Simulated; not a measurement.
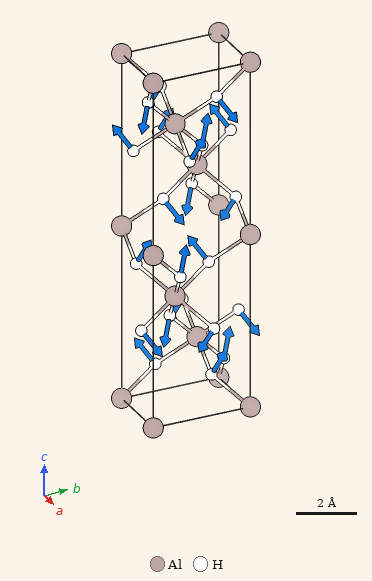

Normal modes of crystalline AlH₃, at the zone centre. The optical levels lie at 310 (×2), 367, 468 (×2), 549, 617 (×2), 714, 842 (×2), 876, 909, 1017 (×2), 1496 (×2), 1697, 1731 (×2), 1986 cm⁻¹. One mode is drawn. Displacements are drawn as blue arrows; their common scale and sign are arbitrary. The picture is a ball-and-stick view of the conventional cell (3 times the calculation's cell), seen slightly off an axis. Lengths and directions refer to the drawn axes.

The calculation used DFT PBE, scalar-relativistic, plane waves, PAW. Settings: plane-wave cutoff 420 eV; k-point mesh 6 × 6 × 6; occupations fixed; no spin polarisation.

Frequencies are those without the non-analytic (LO–TO) term.

Question: Which of these frequencies is the drawn mode's?

Answer: The level at 876 cm⁻¹. This is the A₂g mode, optical level 8 of 14, counted from below, silent by symmetry (neither infrared- nor Raman-active). The Al atoms stay at rest; atoms of one kind move against one another, with no net shift of their sublattice; the Al–H bond lengths don't change to first order, so for these it is a bending, tilting or sliding motion.

Cost: the PBE phonon run behind this took 3.2 min on one thread of Arm Neoverse V2, with a peak memory of 0.63 GiB. The command was `dft run input.yaml --threads 1 --pin off --max-ram 2560MiB --backend cpu --events-out ev --progress --plain --runs-dir out`. The host was shared with other jobs. The program was a development build.
